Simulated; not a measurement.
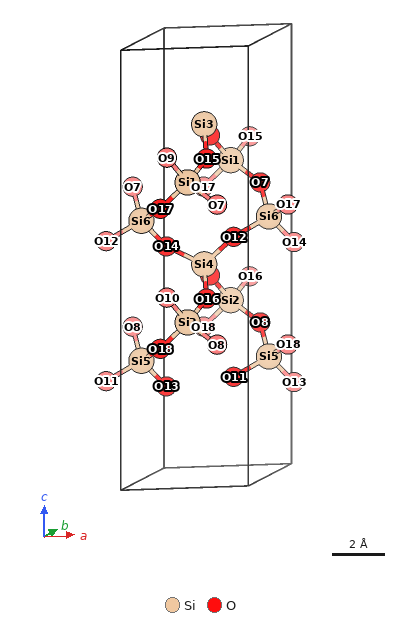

*The structure as given in the input (ball-and-stick view of the cell of the calculation, with the vacuum cut short, seen slightly off an axis; neighbours outside the cell are drawn fainter; atoms are numbered from 1 in the order of the input). An atom can appear more than once, as a periodic image.*

Near neighbours in the periodic cell (some may lie outside the picture): Si has 4 O at 1.63 Å; Si has 2 O at 1.63 Å; O has 2 Si at 1.63 Å; O has 1 Si at 1.63 Å.

Run report: SiO2, single-point calculation

System: SiO2 (18 atoms in the cell).
Method: DFT, PBE, plane waves, PAW, no spin polarisation.

The structure derives from an entry of the Crystallography Open Database. Some settings of this run were made unusual or wrong on purpose. Figures and captions count atoms from 1; the log counts them from 0 in places.

**Log**
```
Engine: dft, x86_64-unknown-linux-gnu
Pseudopotentials: kind: paw
Pseudopotential: Si, paw, valence charge 4, recommended cutoff 420 eV (normal), Si.paw
Pseudopotential: O, paw, valence charge 6, recommended cutoff 420 eV (normal), O.paw
Functional definition: PBE
  parameter kappa = 0.804
  parameter beta = 0.06672455060314922
  exchange = pbe_x(kappa = kappa, mu = beta*pi^2/3)
  correlation = pbe_c(beta = beta)
Crystal: 18 atoms, lattice volume = 371.423 Å³
Basis set: ecut = 420 eV, 7311 PW (Γ), exchange–correlation on 72×72×240 points (8 copies of the dense FFT grid, shifted against one another)
Bands: 66, of which v1, the nominal top of the filled ones, is band 48 counted from 1 (47 counted from 0)
Symmetry: 1 space group operations
Space group: P1 (ITA 1), of the structure as read, at distance tolerance 7.2e-5 Å
k-points: 1
Non-local potential: Si, projectors of the file, l = 0: 2, l = 1: 2, l = 2: 2
Non-local potential: O, projectors of the file, l = 0: 2, l = 1: 2, l = 2: 1
PAW form: soft (Blöchl's): semilocal exchange-correlation on the pseudo side does not see the compensation charge
PAW one-centre angular grid: Si, 110 points (default); XC on 64 Gauss nodes
PAW one-centre angular grid: O, 110 points (default); XC on 64 Gauss nodes
Initial density: superposition of atomic densities (neutral atoms: chi_scale 0, normalization atom), corrected by the library's trained network
Initial wavefunctions: pseudopotential atomic-orbital guess
Functional: x = pbe(κ = 0.804, μ = 0.2195149727645171), c = pbe(β = 0.06672455060314922)
SCF iter   1: F=—  HF=-10634.662848 eV  |F-HF|=—  |Δ(HF+E_count)|=         —  Δρ=5.24e-2  dr2=6.03e1  ethr=1.77e-3  ⟨swp⟩=6.0  Hψ=323  notcnv=0  defer=11
preconditioner: auto → Resta (q_TF=auto, 2.178 Å⁻¹)  ε∞=2.6  [insulator: Δε(μ)=0.472 eV  Ē_g=15.157 eV  σ=0.050 eV  W_gap=1.00  n_scr=64 (ndim 8)  ℏωp=18.9 eV  f_vac=0.343  D(μ)=0.00/eV (n_scr^D=0)  ε∞_Penn≈2.6  vacuum switching on, ρ_ref=1.7e-2 e/Å³]
SCF iter   2: F=—  HF=-10694.806034 eV  |F-HF|=—  |Δ(HF+E_count)|=    6.01e1  Δρ=2.39e-1  dr2=1.65e3  ethr=1.77e-3  ⟨swp⟩=18.0  Hψ=330  notcnv=0  defer=10  recentre
SCF iter   3: F=—  HF=-10633.827312 eV  |F-HF|=—  |Δ(HF+E_count)|=    6.10e1  Δρ=2.94e-2  dr2=1.61e0  ethr=1.77e-3  ⟨swp⟩=5.0  Hψ=144  notcnv=0  defer=14
SCF iter   4: F=—  HF=-10633.676918 eV  |F-HF|=—  |Δ(HF+E_count)|=   1.50e-1  Δρ=2.29e-2  dr2=1.07e0  ethr=1.67e-3  ⟨swp⟩=5.0  Hψ=76  notcnv=0  defer=1
automatic band count: iteration 4 solves 55 bands in place of 66: the levels show a gap, and the empty bands left out lie too high to hold charge; the band table lists the bands solved (type scf.n_extra_bands for more)
SCF iter   5: F=—  HF=-10634.327792 eV  |F-HF|=—  |Δ(HF+E_count)|=   6.51e-1  Δρ=6.60e-2  dr2=1.26e1  ethr=1.12e-3  ⟨swp⟩=3.0  Hψ=109  notcnv=0  defer=1  recentre
SCF iter   6: F=—  HF=-10633.573897 eV  |F-HF|=—  |Δ(HF+E_count)|=   7.54e-1  Δρ=1.66e-2  dr2=6.64e-1  ethr=1.12e-3  ⟨swp⟩=2.0  Hψ=98  notcnv=0  defer=1
SCF iter   7: F=—  HF=-10633.542923 eV  |F-HF|=—  |Δ(HF+E_count)|=   3.10e-2  Δρ=2.31e-2  dr2=9.08e-1  ethr=6.92e-4  ⟨swp⟩=7.0  Hψ=241  notcnv=0  defer=10
automatic band count: iteration 7 solves 66 bands in place of 55: the fill leaves degenerate levels part filled, so the SCF keeps every band
SCF iter   8: F=—  HF=-10633.518148 eV  |F-HF|=—  |Δ(HF+E_count)|=   2.48e-2  Δρ=8.38e-3  dr2=3.48e-1  ethr=6.92e-4  ⟨swp⟩=1.0  Hψ=76  notcnv=0  defer=11
SCF iter   9: F=—  HF=-10633.485109 eV  |F-HF|=—  |Δ(HF+E_count)|=   3.30e-2  Δρ=1.49e-2  dr2=3.74e-1  ethr=3.63e-4  ⟨swp⟩=2.0  Hψ=59  notcnv=0  defer=11
SCF iter  10: F=—  HF=-10633.479886 eV  |F-HF|=—  |Δ(HF+E_count)|=   5.22e-3  Δρ=3.58e-3  dr2=2.03e-1  ethr=3.63e-4  ⟨swp⟩=3.0  Hψ=78  notcnv=0  defer=10
SCF iter  11: F=—  HF=-10633.668511 eV  |F-HF|=—  |Δ(HF+E_count)|=   1.89e-1  Δρ=5.40e-2  dr2=5.37e1  ethr=2.12e-4  ⟨swp⟩=3.0  Hψ=61  notcnv=0  defer=10  recentre
SCF iter  12: F=—  HF=-10633.472955 eV  |F-HF|=—  |Δ(HF+E_count)|=   1.96e-1  Δρ=2.67e-3  dr2=1.74e-1  ethr=2.12e-4  ⟨swp⟩=1.0  Hψ=76  notcnv=0  defer=10
SCF iter  13: F=—  HF=-10633.461731 eV  |F-HF|=—  |Δ(HF+E_count)|=   1.12e-2  Δρ=5.14e-3  dr2=1.76e-1  ethr=1.81e-4  ⟨swp⟩=1.0  Hψ=56  notcnv=0  defer=10
SCF iter  14: F=—  HF=-10633.460087 eV  |F-HF|=—  |Δ(HF+E_count)|=   1.64e-3  Δρ=2.79e-3  dr2=1.50e-1  ethr=1.81e-4  ⟨swp⟩=1.0  Hψ=56  notcnv=0  defer=10
SCF iter  15: F=—  HF=-10633.454879 eV  |F-HF|=—  |Δ(HF+E_count)|=   5.21e-3  Δρ=2.86e-3  dr2=1.39e-1  ethr=1.56e-4  ⟨swp⟩=1.0  Hψ=56  notcnv=0  defer=10
SCF iter  16: F=—  HF=-10633.449918 eV  |F-HF|=—  |Δ(HF+E_count)|=   4.96e-3  Δρ=2.06e-3  dr2=4.45e-2  ethr=1.45e-4  ⟨swp⟩=1.0  Hψ=56  notcnv=0  defer=10
SCF iter  17: F=—  HF=-10633.449434 eV  |F-HF|=—  |Δ(HF+E_count)|=   4.83e-4  Δρ=5.83e-4  dr2=4.14e-3  ethr=4.64e-5  ⟨swp⟩=1.0  Hψ=76  notcnv=0  defer=10
SCF iter  18: F=—  HF=-10633.450586 eV  |F-HF|=—  |Δ(HF+E_count)|=   1.15e-3  Δρ=3.40e-3  dr2=2.26e-1  ethr=4.31e-6  ⟨swp⟩=1.0  Hψ=54  notcnv=0  defer=10
SCF iter  19: F=—  HF=-10633.450601 eV  |F-HF|=—  |Δ(HF+E_count)|=   1.46e-5  Δρ=1.90e-3  dr2=8.26e-2  ethr=4.31e-6  ⟨swp⟩=1.0  Hψ=54  notcnv=0  defer=10
SCF iter  20: F=—  HF=-10633.449534 eV  |F-HF|=—  |Δ(HF+E_count)|=   1.07e-3  Δρ=8.02e-4  dr2=1.50e-2  ethr=4.31e-6  ⟨swp⟩=1.0  Hψ=54  notcnv=0  defer=10
SCF iter  21: F=—  HF=-10633.449415 eV  |F-HF|=—  |Δ(HF+E_count)|=   1.19e-4  Δρ=2.78e-4  dr2=1.64e-3  ethr=4.31e-6  ⟨swp⟩=1.0  Hψ=54  notcnv=0  defer=10
SCF iter  22: F=—  HF=-10633.449402 eV  |F-HF|=—  |Δ(HF+E_count)|=   1.30e-5  Δρ=2.89e-5  dr2=1.51e-6  ethr=1.70e-6  ⟨swp⟩=1.0  Hψ=54  notcnv=0  defer=10
SCF iter  23: F=—  HF=-10633.449509 eV  |F-HF|=—  |Δ(HF+E_count)|=   1.06e-4  Δρ=3.81e-5  dr2=2.57e-5  ethr=1.57e-9  ⟨swp⟩=2.0  Hψ=87  notcnv=0  defer=10
SCF iter  24: F=—  HF=-10633.449509 eV  |F-HF|=—  |Δ(HF+E_count)|=   1.38e-7  Δρ=2.35e-5  dr2=1.09e-5  ethr=1.57e-9  ⟨swp⟩=1.0  Hψ=54  notcnv=0  defer=10
SCF iter  25: F=—  HF=-10633.449509 eV  |F-HF|=—  |Δ(HF+E_count)|=   1.21e-8  Δρ=2.16e-5  dr2=9.26e-6  ethr=1.57e-9  ⟨swp⟩=1.0  Hψ=54  notcnv=0  defer=10
SCF iter  26: F=—  HF=-10633.449509 eV  |F-HF|=—  |Δ(HF+E_count)|=   5.75e-8  Δρ=7.19e-6  dr2=1.10e-6  ethr=1.57e-9  ⟨swp⟩=1.0  Hψ=54  notcnv=0  defer=10
SCF iter  27: F=-10633.449509 eV  HF=-10633.449509 eV  |F-HF|=1.31e-9  |Δ(HF+E_count)|=   7.53e-9  Δρ=4.04e-7  dr2=1.59e-9  ethr=1.04e-10  ⟨swp⟩=15.0  Hψ=403  notcnv=0
SCF 1 converged in 27 iterations: F = -10633.449509 eV  dr2 = 1.59e-9
  greatest PAW one-centre occupation: 0.881 electrons in one spin orbital (limit 2), on the O atom at site 12 (counted from 0), in its partial waves of l = 0
```

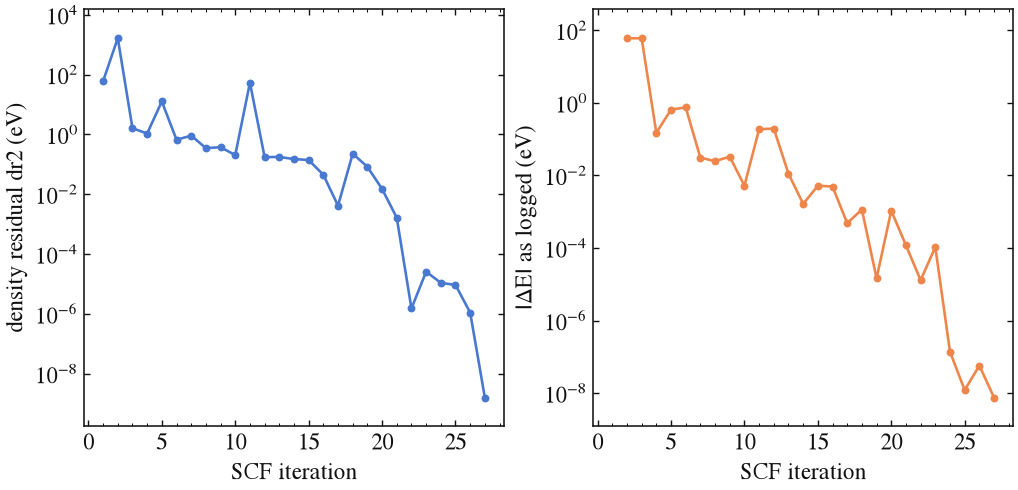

*Convergence of the self-consistent field: density residual dr2 and size of the energy change against the SCF iteration.*

The residual falls unevenly and jumps up by a factor of two or more 5 times on the way down.

```
SCF converged after 27 iterations
Free energy (F): -10633.449509 eV
Harris-Foulkes:  -10633.449509 eV  (|F-HF|=1.31e-9)
Internal energy: -10633.404328 eV  (E = F + TS)
E sigma→0 (E₀):  -10633.426918 eV
Entropy (-TS):   -0.045181 eV (-2.510 meV/atom)
Fermi energy:    -0.929651 eV
--- Per-component energies (eV) ---
  E_band       = -787.610442
  E_kinetic    = 2388.464307
  E_local      = -19515.004677  (includes V_loc(G=0)·N_el)
  E_nonlocal   = 723.051674
  E_hartree    = 8739.658336
  E_xc         = -1216.409369
  E_vxc        = -1409.827772  (∫ρ·V_xc dr)
  E_paw        = -4982.298851  (= ΣΔE_a)
  E_vpaw       = -453.639451  (= ΣTr[D̂ρ^β])
  E_aug_tail   = 0.030729  (compensation charges beyond the density's cutoff)
  E_ewald      = 3229.103524
  E_smearing   = -0.045181  (= −TS)
  E_closure    = 0.000000  (closes the sum)
  Σ components = -10633.449509   (vs F -10633.449509, Δ=0.00e0)
--- Forces (eV/Å), atoms counted from 1 ---
  atom   1  Si    -0.23046553     0.08548789    -0.95879625
  atom   2  Si    -0.28241010    -0.04911938    -0.58307545
  atom   3  Si     0.10315716    -0.13283843     1.00047678
  atom   4  Si     0.14089445    -0.24550087    -0.43179043
  atom   5  Si     0.25038318     0.33850235     0.36774412
  atom   6  Si     0.17110716     0.29945203    -0.46713883
  atom   7  O     -0.52976731    -0.56647818     0.68401415
  atom   8  O     -0.39617676    -0.79453727     1.02836742
  atom   9  O      0.78454135    -0.35762149     0.27676770
  atom  10  O      0.73807109    -0.10587678     0.61951273
  atom  11  O     -0.38335503    -0.43631198    -0.86127797
  atom  12  O     -0.30106703     0.67606640     0.59722883
  atom  13  O      0.31327036     0.31346305    -0.30628172
  atom  14  O     -0.08635363    -0.67808286    -0.19792682
  atom  15  O     -0.75127413     0.52561969    -0.72562502
  atom  16  O     -0.55250787     0.37167194    -0.13217339
  atom  17  O      0.64880521     0.22079936    -0.22674413
  atom  18  O      0.36314357     0.53530441     0.31671623
  max |Σ_I F_I| component: 3.86e-6 eV/Å
--- Stress (GPa, compression-positive) ---
       -0.562559      -0.054843      -0.001389
       -0.054849       1.033649      -0.338276
       -0.001388      -0.338286       0.933574
  P = ⅓ Tr σ = 0.4682 GPa (4.682 kbar)
--- Band table (eV) ---
  k-point 0: bands = ["-21.1703", "-20.6777", "-20.1938", "-19.6894", "-19.5015", "-19.2953", "-19.1679", "-19.0645", "-18.8360", "-18.5001", "-17.7000", "-16.9285", "-11.0904", "-10.2281", "-9.1984", "-8.1779", "-7.5925", "-7.4168", "-7.3629", "-7.1216", "-6.8210", "-6.3519", "-5.1312", "-4.8187", "-4.6000", "-4.5805", "-4.5051", "-4.4186", "-4.1660", "-3.9890", "-3.8364", "-3.7472", "-3.5783", "-3.4710", "-3.3948", "-3.2512", "-3.0905", "-2.7649", "-2.6831", "-2.4110", "-2.3188", "-2.1829", "-2.1229", "-1.8541", "-1.6520", "-1.2118", "-0.9898", "-0.9634", "-0.9017", "3.2727", "4.1698", "5.0069", "5.9669", "6.1214", "6.5718", "6.8761", "7.2433", "7.4793", "7.6037", "7.9163", "8.3958", "8.4511", "8.7872", "9.0808", "9.2615", "9.4685"]
```

This output came from the following input.

**The input**
```yaml
crystal:
  lattice:
    - [-5.020140861, 0.0, 0.0]
    - [-2.5100704305, -4.3475695162, 0.0]
    - [0.0, 0.0, 17.0179216942]
  atoms:
    - { symbol: Si, position: [0.5234851615, 0.0, 0.5188292284] }
    - { symbol: Si, position: [0.5234851615, 0.0, 0.1951139742] }
    - { symbol: Si, position: [0.4765148385, 0.5234851615, 0.6267343131] }
    - { symbol: Si, position: [0.4765148385, 0.5234851615, 0.3030190589] }
    - { symbol: Si, position: [1.0, 0.4765148385, 0.0872088895] }
    - { symbol: Si, position: [1.0, 0.4765148385, 0.4109241437] }
    - { symbol: O, position: [0.8413145012, 0.7442238881, 0.4774282265] }
    - { symbol: O, position: [0.8413145012, 0.7442238881, 0.1537129723] }
    - { symbol: O, position: [0.4144616106, 0.8413145012, 0.5853333112] }
    - { symbol: O, position: [0.4144616106, 0.8413145012, 0.2616180571] }
    - { symbol: O, position: [0.7442238881, 0.4144616106, 0.0458078876] }
    - { symbol: O, position: [0.7442238881, 0.4144616106, 0.3695231418] }
    - { symbol: O, position: [0.1586854988, 0.5855383894, 0.0207048066] }
    - { symbol: O, position: [0.1586854988, 0.5855383894, 0.3444200608] }
    - { symbol: O, position: [0.5855383894, 0.2557761119, 0.5602302303] }
    - { symbol: O, position: [0.5855383894, 0.2557761119, 0.2365149761] }
    - { symbol: O, position: [0.2557761119, 0.1586854988, 0.4523251456] }
    - { symbol: O, position: [0.2557761119, 0.1586854988, 0.1286098914] }
basis:
  ecutwfc: 420
kpoints:
  mp_grid: { grid: [1, 1, 1] }
hamiltonian:
  xc: pbe
scf:
  occupations: { method: gaussian, width: 0.05 }
  max_iter: 100
output:
  forces: true
  eigenvalues: true
  stress: true
```

Launched with:
```bash
dft run input.yaml --threads 2 --pin off --max-ram 5120MiB --backend cpu --events-out ev --progress --plain --runs-dir out
```

**What the run reported**

```tsv
quantity	value
outcome	converged
space group (tolerance 0.01 Å)	P1 (1)
electrons treated	96
free energy	−10633.4495 eV
Fermi energy	−0.930 eV
gap on the k-point mesh	0.06 eV
pressure	0.47 GPa
largest force (length of the vector)	1.359 eV/Å
hardware	2 threads of Intel Xeon (Granite Rapids), 192 GiB of memory available, shared host
wall time	2.1 s (CPU time 3.8 s)
peak memory	0.44 GiB
```

The input was spoiled on purpose: one k-point for a small cell (`kpoints.mp_grid.grid`). One point cannot sample the zone of a small cell. The run converged all the same; its numbers are those of the faulty input and shouldn't be used. So coarse a mesh can miss the band edges, so the true gap of this method can be much smaller, or zero.
